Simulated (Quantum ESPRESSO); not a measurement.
# TaRu (Cmmm) in Quantum ESPRESSO: notebook

One crystal, TaRu, is run at these levels: PBEsol; tasks: Wannier functions.

Program: Quantum ESPRESSO 7.5. These are calculated values, not measurements. Logs are shortened: lines on timing, memory, paths and dates and some standing lists are left out, and cuts for length are marked.

## (1) The structure

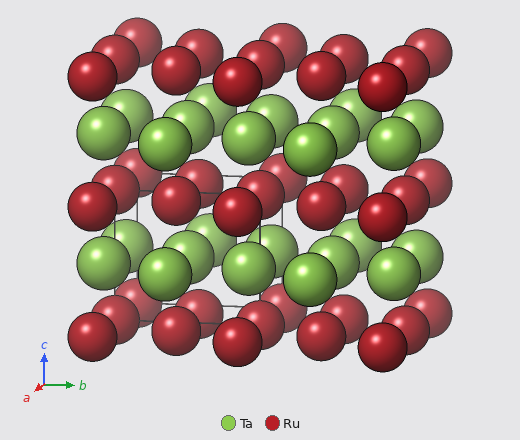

The structure, seen slightly off an axis (tantalum green, ruthenium red).

The cell comes from a database or a generator and needn't be the stable form of this composition.

## (2) Wannier functions, PBEsol

Contents of pw.in:

```
&CONTROL
  calculation = 'scf'
  prefix = 'pwscf'
  outdir = './tmp'
  pseudo_dir = './pseudo'
  tprnfor = .true.
  tstress = .true.
  disk_io = 'low'
/
&SYSTEM
  ibrav = 0
  celldm(1) = 8
  nat = 2
  ntyp = 2
  ecutwfc = 56
  ecutrho = 448
  nbnd = 22
  occupations = 'smearing'
  smearing = 'fd'
  degauss = 0.00367493
/
&ELECTRONS
  conv_thr = 4d-10
  electron_maxstep = 120
  mixing_beta = 0.5
/
ATOMIC_SPECIES
Ta   180.9479 ta_pbesol_v1.uspp.F.UPF
Ru   101.0700 ru_pbesol_v1.2.uspp.F.UPF
CELL_PARAMETERS alat
  0.3907296945898  -0.5531259074829   0.0000000000000
  0.3907296945898   0.5531259074829   0.0000000000000
  0.0000000000000   0.0000000000000   0.9832299356054
ATOMIC_POSITIONS crystal
Ta     0.5000000000    0.5000000000    0.5000000000
Ru     0.0000000000    0.0000000000    0.0000000000
K_POINTS automatic
8 8 6 0 0 0
```

Contents of nscf.in:

```
&CONTROL
  calculation = 'nscf'
  prefix = 'pwscf'
  outdir = './tmp'
  pseudo_dir = './pseudo'
  disk_io = 'low'
/
&SYSTEM
  ibrav = 0
  celldm(1) = 8
  nat = 2
  ntyp = 2
  ecutwfc = 56
  ecutrho = 448
  nbnd = 37
  occupations = 'smearing'
  smearing = 'fd'
  degauss = 0.00367493
  nosym = .true.
  noinv = .true.
/
&ELECTRONS
  conv_thr = 1d-09
  electron_maxstep = 120
  mixing_beta = 0.5
  diago_full_acc = .true.
  startingwfc = 'random'
/
ATOMIC_SPECIES
Ta   180.9479 ta_pbesol_v1.uspp.F.UPF
Ru   101.0700 ru_pbesol_v1.2.uspp.F.UPF
CELL_PARAMETERS alat
  0.3907296945898  -0.5531259074829   0.0000000000000
  0.3907296945898   0.5531259074829   0.0000000000000
  0.0000000000000   0.0000000000000   0.9832299356054
ATOMIC_POSITIONS crystal
Ta     0.5000000000    0.5000000000    0.5000000000
Ru     0.0000000000    0.0000000000    0.0000000000
K_POINTS crystal
144
  0.00000000   0.00000000   0.00000000 6.94444444e-03
  0.00000000   0.00000000   0.25000000 6.94444444e-03
  0.00000000   0.00000000   0.50000000 6.94444444e-03
  0.00000000   0.00000000   0.75000000 6.94444444e-03
  0.00000000   0.16666667   0.00000000 6.94444444e-03
  0.00000000   0.16666667   0.25000000 6.94444444e-03
[... 136 lines left out ...]
  0.83333333   0.83333333   0.50000000 6.94444444e-03
  0.83333333   0.83333333   0.75000000 6.94444444e-03
```

Contents of pw2wan.in:

```
&INPUTPP
  prefix = 'pwscf'
  outdir = './tmp'
  seedname = 'w'
  write_mmn = .true.
  write_amn = .true.
/
```

Contents of bands.in:

```
&CONTROL
  calculation = 'bands'
  prefix = 'pwscf'
  outdir = './tmp'
  pseudo_dir = './pseudo'
  disk_io = 'low'
/
&SYSTEM
  ibrav = 0
  celldm(1) = 8
  nat = 2
  ntyp = 2
  ecutwfc = 56
  ecutrho = 448
  nbnd = 37
  occupations = 'smearing'
  smearing = 'fd'
  degauss = 0.00367493
/
&ELECTRONS
  conv_thr = 1d-08
  electron_maxstep = 120
  mixing_beta = 0.5
  diago_full_acc = .true.
  startingwfc = 'random'
/
ATOMIC_SPECIES
Ta   180.9479 ta_pbesol_v1.uspp.F.UPF
Ru   101.0700 ru_pbesol_v1.2.uspp.F.UPF
CELL_PARAMETERS alat
  0.3907296945898  -0.5531259074829   0.0000000000000
  0.3907296945898   0.5531259074829   0.0000000000000
  0.0000000000000   0.0000000000000   0.9832299356054
ATOMIC_POSITIONS crystal
Ta     0.5000000000    0.5000000000    0.5000000000
Ru     0.0000000000    0.0000000000    0.0000000000
K_POINTS crystal
72
  0.00000000   0.00000000   0.00000000 1
  0.04163900   0.04163900   0.00000000 1
  0.08327800   0.08327800   0.00000000 1
  0.12491700   0.12491700   0.00000000 1
  0.16655600   0.16655600   0.00000000 1
  0.20819500   0.20819500   0.00000000 1
[... 64 lines left out ...]
 -0.43750000   0.43750000   0.50000000 1
 -0.50000000   0.50000000   0.50000000 1
```

Contents of w.win:

```
num_wann = 18
num_bands = 29
guiding_centres = true
dis_froz_max = 22.48
dis_num_iter = 600
dis_mix_ratio = 0.5
dis_conv_tol = 1.0d-9
num_iter = 1200
conv_tol = 1.0d-8
conv_window = 4
num_print_cycles = 200
fermi_energy = 20.4812
bands_plot = true
write_hr = true
mp_grid = 6 6 4
exclude_bands = 1-8
begin projections
Ta: s;p;d
Ru: s;p;d
end projections
begin unit_cell_cart
ang
  1.6541220000  -2.3416130000   0.0000000000
  1.6541220000   2.3416130000   0.0000000000
  0.0000000000   0.0000000000   4.1624230000
end unit_cell_cart
begin atoms_frac
Ta   0.5000000000   0.5000000000   0.5000000000
Ru   0.0000000000   0.0000000000   0.0000000000
end atoms_frac
begin kpoint_path
G   0.0000000000   0.0000000000   0.0000000000  X   0.3747512320   0.3747512320   0.0000000000
X   0.3747512320   0.3747512320   0.0000000000  S   0.0000000000   0.5000000000   0.0000000000
S   0.0000000000   0.5000000000   0.0000000000  R   0.0000000000   0.5000000000   0.5000000000
R   0.0000000000   0.5000000000   0.5000000000  A   0.3747512320   0.3747512320   0.5000000000
A   0.3747512320   0.3747512320   0.5000000000  Z   0.0000000000   0.0000000000   0.5000000000
Z   0.0000000000   0.0000000000   0.5000000000  G   0.0000000000   0.0000000000   0.0000000000
G   0.0000000000   0.0000000000   0.0000000000  Y  -0.5000000000   0.5000000000   0.0000000000
Y  -0.5000000000   0.5000000000   0.0000000000  X1  -0.3747512320   0.6252487680   0.0000000000
X1  -0.3747512320   0.6252487680   0.0000000000  A1  -0.3747512320   0.6252487680   0.5000000000
A1  -0.3747512320   0.6252487680   0.5000000000  T  -0.5000000000   0.5000000000   0.5000000000
T  -0.5000000000   0.5000000000   0.5000000000  Y  -0.5000000000   0.5000000000   0.0000000000
Z   0.0000000000   0.0000000000   0.5000000000  T  -0.5000000000   0.5000000000   0.5000000000
end kpoint_path
bands_num_points = 9
begin kpoints
  0.00000000   0.00000000   0.00000000
  0.00000000   0.00000000   0.25000000
  0.00000000   0.00000000   0.50000000
  0.00000000   0.00000000   0.75000000
  0.00000000   0.16666667   0.00000000
  0.00000000   0.16666667   0.25000000
[... 136 lines left out ...]
  0.83333333   0.83333333   0.50000000
  0.83333333   0.83333333   0.75000000
end kpoints
```

Potentials or basis: GBRV 1.5 PBEsol.

Run with:

```sh
$ OMP_NUM_THREADS=1 pw.x -in pw.in > pw.out
$ OMP_NUM_THREADS=1 pw.x -in nscf.in > nscf.out
$ wannier90.x -pp w
$ OMP_NUM_THREADS=1 pw2wannier90.x -in pw2wan.in > pw2wan.out
$ wannier90.x w
$ OMP_NUM_THREADS=1 pw.x -in bands.in > bands.out
```

pw.out:

```text
This program is part of the open-source Quantum ESPRESSO suite
     for quantum simulation of materials; please cite
[... 9 lines left out ...]
     --------------------
     sticks:   dense  smooth     PW     G-vecs:    dense   smooth      PW
     Sum         981     487    165                34769    12295    2329

     Using Slab Decomposition

     bravais-lattice index     =            0
     lattice parameter (alat)  =       8.0000  a.u.
     unit-cell volume          =     217.5983 (a.u.)^3
     number of atoms/cell      =            2
     number of atomic types    =            2
     number of electrons       =        29.00
     number of Kohn-Sham states=           22
     kinetic-energy cutoff     =      56.0000  Ry
     charge density cutoff     =     448.0000  Ry
     scf convergence threshold =      4.0E-10
     mixing beta               =       0.5000
     number of iterations used =            8  plain     mixing
     Exchange-correlation= SLA  PW   PSX  PSC
                           (   1   4  10   8   0   0   0)

     celldm(1)=   8.000000  celldm(2)=   0.000000  celldm(3)=   0.000000
     celldm(4)=   0.000000  celldm(5)=   0.000000  celldm(6)=   0.000000

     crystal axes: (cart. coord. in units of alat)
               a(1) = (   0.390730  -0.553126   0.000000 )
               a(2) = (   0.390730   0.553126   0.000000 )
               a(3) = (   0.000000   0.000000   0.983230 )

     reciprocal axes: (cart. coord. in units 2 pi/alat)
               b(1) = (  1.279657 -0.903953  0.000000 )
               b(2) = (  1.279657  0.903953 -0.000000 )
               b(3) = ( -0.000000  0.000000  1.017056 )

     PseudoPot. # 1 for Ta read from file:
     ta_pbesol_v1.uspp.F.UPF
     Pseudo is Ultrasoft + core correction, Zval = 13.0
     Generated by new atomic code, or converted to UPF format
     Using radial grid of  921 points,  7 beta functions with:
                l(1) =   0
                l(2) =   0
                l(3) =   1
                l(4) =   1
                l(5) =   2
                l(6) =   2
                l(7) =   3
     Q(r) pseudized with  6 coefficients,  rinner =    1.300   1.300   1.300
                                                       1.300   1.300   1.300
                                                       1.300

     PseudoPot. # 2 for Ru read from file:
     ru_pbesol_v1.2.uspp.F.UPF
     Pseudo is Ultrasoft + core correction, Zval = 16.0
     Generated by new atomic code, or converted to UPF format
     Using radial grid of  967 points,  6 beta functions with:
                l(1) =   0
                l(2) =   0
                l(3) =   1
                l(4) =   1
                l(5) =   2
                l(6) =   2
     Q(r) pseudized with  8 coefficients,  rinner =    1.300   1.300   1.300
                                                       1.300   1.300

     atomic species   valence    mass     pseudopotential
     Ta               13.00   180.94790     Ta( 1.00)
     Ru               16.00   101.07000     Ru( 1.00)

      8 Sym. Ops., with inversion, found

   Cartesian axes

     site n.     atom                  positions (alat units)
         1        Ta     tau(   1) = (   0.3907297   0.0000000   0.4916150  )
         2        Ru     tau(   2) = (   0.0000000   0.0000000   0.0000000  )

     number of k points=    84  Fermi-Dirac smearing, width (Ry)=  0.0037
                       cart. coord. in units 2pi/alat
        k(    1) = (   0.0000000   0.0000000   0.0000000), wk =   0.0052083
        k(    2) = (   0.0000000   0.0000000   0.1695093), wk =   0.0104167
        k(    3) = (   0.0000000   0.0000000   0.3390187), wk =   0.0104167
        k(    4) = (   0.0000000   0.0000000  -0.5085280), wk =   0.0052083
        k(    5) = (   0.1599571   0.1129942   0.0000000), wk =   0.0208333
        k(    6) = (   0.1599571   0.1129942   0.1695093), wk =   0.0416667
[... 76 lines left out ...]
        k(   83) = (  -1.2796570   0.0000000   0.3390187), wk =   0.0104167
        k(   84) = (  -1.2796570   0.0000000  -0.5085280), wk =   0.0052083

     Dense  grid:    34769 G-vectors     FFT dimensions: (  40,  40,  54)

     Smooth grid:    12295 G-vectors     FFT dimensions: (  25,  25,  40)

     Initial potential from superposition of free atoms

     starting charge      27.9990, renormalised to      29.0000

     negative rho (up, down):  1.700E-01 0.000E+00
     Starting wfcs are   26 randomized atomic wfcs

     Self-consistent Calculation

     iteration #  1     ecut=    56.00 Ry     beta= 0.50
     Davidson diagonalization with overlap
     ethr =  1.00E-02,  avg # of iterations =  3.2

     negative rho (up, down):  1.699E-01 0.000E+00
[... 85 lines left out ...]
     iteration # 11     ecut=    56.00 Ry     beta= 0.50
     Davidson diagonalization with overlap
     ethr =  3.53E-12,  avg # of iterations =  2.5

     negative rho (up, down):  1.715E-01 0.000E+00

     End of self-consistent calculation

          k = 0.0000 0.0000 0.0000 (  1567 PWs)   bands (ev):

   -52.1346 -47.4292 -22.2493 -22.0512 -21.8779 -13.9729 -13.5421 -13.3968
    12.2573  15.0330  16.8396  17.8209  18.8784  20.1522  20.1818  21.4703
    22.9350  24.0236  24.1996  26.5066  31.5932  33.0823
[... 273 lines left out ...]
   -52.1260 -47.4172 -22.2182 -22.0706 -21.9331 -14.0095 -13.6167 -13.5470
    14.0872  15.8162  17.7026  18.4433  18.5895  18.9173  19.9074  20.2277
    21.7166  22.8022  23.6087  24.4531  34.0056  36.4642

          k = 0.0000-0.2260-0.5085 (  1546 PWs)   bands (ev):

   -52.1256 -47.4179 -22.2114 -22.0694 -21.9331 -14.0284 -13.6215 -13.5466
    14.8534  15.6661  17.8616  18.4162  19.0474  19.1816  19.2017  20.1401
    21.1019  22.5891  22.7497  24.2631  35.5925  35.7369

          k = 0.6398 0.0000 0.0000 (  1553 PWs)   bands (ev):
[... 109 lines left out ...]
   -52.1078 -47.3828 -22.1961 -22.1255 -22.0646 -13.9491 -13.8987 -13.7606
    15.4183  16.5420  17.1226  18.1104  18.1200  18.9355  19.9924  21.5777
    22.0837  23.1786  23.2571  25.2821  34.7029  34.8862

          k = 0.0000-0.4520-0.5085 (  1538 PWs)   bands (ev):

   -52.1075 -47.3834 -22.1908 -22.1242 -22.0646 -13.9646 -13.8988 -13.7658
    15.9832  16.5562  17.6113  18.1946  18.7774  18.8985  18.9205  21.3964
    22.0450  22.0958  23.1023  24.9367  34.5477  35.5764

          k = 0.9597-0.0000 0.0000 (  1532 PWs)   bands (ev):
[... 13 lines left out ...]
   -52.0876 -47.3446 -22.2199 -22.1905 -22.1756 -14.2269 -13.9885 -13.8677
    16.3834  16.4917  16.7825  17.7792  17.9106  19.2093  21.5509  21.7654
    23.8600  23.8771  27.8605  29.0553  29.7644  30.2618

          k = 0.9597-0.0000-0.5085 (  1554 PWs)   bands (ev):

   -52.0875 -47.3448 -22.2209 -22.1899 -22.1777 -14.2285 -13.9829 -13.8705
    16.9346  17.1275  17.2034  17.2996  17.6706  18.1192  21.4249  21.8410
    23.7159  23.9047  28.4244  28.7268  30.2860  30.8348

          k =-0.1600-0.7910 0.0000 (  1533 PWs)   bands (ev):
[... 37 lines left out ...]
   -52.0897 -47.3483 -22.1937 -22.1799 -22.1734 -14.2355 -13.9006 -13.8892
    16.1261  16.3201  16.4539  17.7493  18.0961  20.1606  20.4869  22.4689
    22.7042  24.4438  24.9962  26.2385  31.5544  33.4689

          k = 0.0000-0.6780-0.5085 (  1542 PWs)   bands (ev):

   -52.0894 -47.3488 -22.1932 -22.1785 -22.1694 -14.2368 -13.9061 -13.9028
    16.6590  16.6728  17.2279  17.3414  18.5201  19.2615  20.1510  21.6368
    22.1559  24.6814  24.9281  25.8787  32.0584  33.8846

          k =-1.2797 0.0000 0.0000 (  1502 PWs)   bands (ev):

   -52.0829 -47.3326 -22.2487 -22.2068 -22.1747 -14.3638 -13.9402 -13.8259
    14.9802  15.1278  15.3979  16.3886  20.9940  21.5789  22.3726  23.5597
    24.5092  25.7477  27.0400  28.0078  29.1822  30.0555

          k =-1.2797 0.0000 0.1695 (  1530 PWs)   bands (ev):

   -52.0827 -47.3331 -22.2480 -22.2053 -22.1711 -14.3662 -13.9460 -13.8389
    15.3110  15.3719  15.5979  16.7114  20.0087  21.5909  21.7146  24.0380
    24.1014  24.6609  27.0111  29.1898  29.1921  29.6053

          k =-1.2797 0.0000 0.3390 (  1534 PWs)   bands (ev):

   -52.0821 -47.3339 -22.2464 -22.2023 -22.1638 -14.3708 -13.9574 -13.8648
    15.9760  16.1639  16.1792  17.6028  18.5471  20.2954  21.6150  21.9085
    22.9088  26.3458  26.9531  28.2843  29.0827  30.8147

          k =-1.2797 0.0000-0.5085 (  1544 PWs)   bands (ev):

   -52.0819 -47.3344 -22.2456 -22.2008 -22.1602 -14.3732 -13.9632 -13.8777
    16.3768  16.8251  16.8642  17.5441  18.4173  19.3876  20.6332  21.6273
    22.2136  26.9240  27.2849  28.0081  28.8397  30.7847

     the Fermi energy is    20.4812 ev

!    total energy              =    -336.01590605 Ry
     estimated scf accuracy    <          3.9E-10 Ry
     smearing contrib. (-TS)   =      -0.00145143 Ry
     internal energy E=F+TS    =    -336.01445462 Ry

     The total energy is F=E-TS. E is the sum of the following terms:
     one-electron contribution =     -60.01534258 Ry
     hartree contribution      =      47.16693453 Ry
     xc contribution           =     -67.76019707 Ry
     ewald contribution        =    -255.40584950 Ry

     convergence has been achieved in  11 iterations

     negative rho (up, down):  1.715E-01 0.000E+00

     Forces acting on atoms (cartesian axes, Ry/au):

     atom    1 type  1   force =     0.00000000    0.00000000    0.00000000
     atom    2 type  2   force =     0.00000000    0.00000000    0.00000000

     Total force =     0.000000     Total SCF correction =     0.000000

     Computing stress (Cartesian axis) and pressure

     negative rho (up, down):  1.715E-01 0.000E+00
          total   stress  (Ry/bohr**3)                   (kbar)     P=      -89.80
  -0.00056152  -0.00000000   0.00000000          -82.60       -0.00        0.00
  -0.00000000  -0.00064917   0.00000000           -0.00      -95.50        0.00
   0.00000000   0.00000000  -0.00062068            0.00        0.00      -91.31

=------------------------------------------------------------------------------=
   JOB DONE.
=------------------------------------------------------------------------------=
```

It took 5 min on 1 thread of Arm Neoverse V2, shared host; peak memory 0.29 GiB.

Results:

| Item | Value |
| --- | --- |
| Free energy | -4571.7293 eV |
| Pressure | -9.0 GPa |
| Band gap on the k mesh | none (metal or under the smearing width) |
| Total Wannier spread | 22.39 Å² over 18 functions |
| RMS miss of the Wannier bands | 0.013 eV |

Levels at the corners of the path, in eV from the Fermi level:
| point | band 10 | band 11 | band 12 | band 13 | band 14 | band 15 | band 16 | band 17 | band 18 | band 19 |
| --- | --- | --- | --- | --- | --- | --- | --- | --- | --- | --- |
| Γ | -5.45 | -3.64 | -2.66 | -1.60 | -0.33 | -0.30 | 0.99 | 2.45 | 3.54 | 3.72 |
| X | -4.46 | -4.37 | -3.71 | -1.54 | 1.26 | 1.56 | 2.45 | 2.97 | 3.23 | 5.01 |
| S | -4.03 | -3.06 | -2.63 | -1.87 | -1.52 | -0.74 | 0.01 | 2.85 | 3.44 | 3.93 |
| R | -5.23 | -3.41 | -3.05 | -0.29 | 0.59 | 0.87 | 1.22 | 2.33 | 3.67 | 4.02 |
| A | -3.36 | -3.27 | -3.18 | -2.81 | -2.36 | 0.94 | 1.36 | 3.24 | 3.42 | 7.94 |
| Z | -5.22 | -3.01 | -1.88 | -1.32 | -1.02 | -0.72 | -0.49 | 0.06 | 2.36 | 2.58 |
| Γ | -5.45 | -3.64 | -2.66 | -1.60 | -0.33 | -0.30 | 0.99 | 2.45 | 3.54 | 3.72 |
| Y | -5.35 | -5.08 | -4.09 | 0.51 | 1.10 | 1.89 | 3.08 | 4.03 | 5.27 | 6.56 |
| X1 | -4.46 | -4.37 | -3.71 | -1.54 | 1.26 | 1.56 | 2.45 | 2.97 | 3.23 | 5.01 |
| A1 | -3.36 | -3.27 | -3.18 | -2.81 | -2.36 | 0.94 | 1.36 | 3.24 | 3.42 | 7.94 |
| T | -3.66 | -3.62 | -2.94 | -2.06 | -1.09 | 0.15 | 1.15 | 1.73 | 6.44 | 6.80 |
| Y | -5.35 | -5.08 | -4.09 | 0.51 | 1.10 | 1.89 | 3.08 | 4.03 | 5.27 | 6.56 |
| Z | -5.22 | -3.01 | -1.88 | -1.32 | -1.02 | -0.72 | -0.49 | 0.06 | 2.36 | 2.58 |
| T | -3.66 | -3.62 | -2.94 | -2.06 | -1.09 | 0.15 | 1.15 | 1.73 | 6.44 | 6.80 |

Wannier functions:
```tsv
function	nearest atom	distance (Å)	spread (Å²)	on-site energy from the reference level (eV)
1	1 Ta	0.92	1.45	7.78
2	1 Ta	0.92	1.45	7.78
3	1 Ta	0.92	1.44	7.76
4	1 Ta	0.92	1.45	7.78
5	1 Ta	0.00	1.05	3.64
6	1 Ta	0.00	1.04	3.76
7	1 Ta	0.92	1.45	7.78
8	1 Ta	0.92	1.44	7.76
9	1 Ta	0.00	1.07	3.22
10	2 Ru	0.79	1.25	6.37
11	2 Ru	0.72	1.43	7.07
12	2 Ru	0.79	1.25	6.37
13	2 Ru	0.72	1.43	7.07
14	2 Ru	0.72	1.43	7.07
15	2 Ru	0.00	0.76	-0.21
16	2 Ru	0.00	0.77	-0.19
17	2 Ru	0.72	1.43	7.07
18	2 Ru	0.00	0.81	-0.57
```

Parts of the spread (Å²): invariant 18.28, diagonal 0.003, off-diagonal 4.10, total 22.39. Against the direct bands the interpolation misses by 13 meV (root mean square) and 92 meV at most, for states up to 1 eV over the reference level.

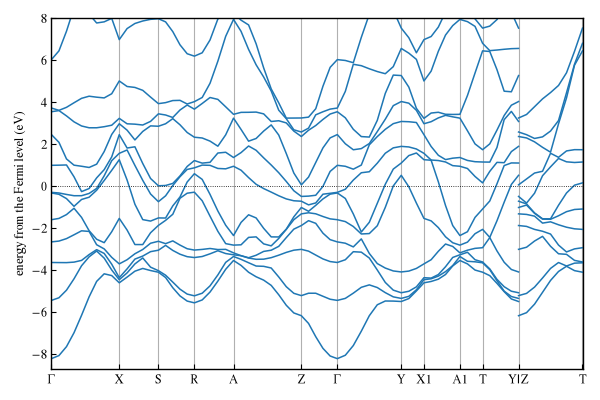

Bands along the path, computed directly. Deeper bands lie below the picture.

Caveat: spin-orbit coupling is left out, which moves the levels of the heavy elements.

[end of part 1 of 2]
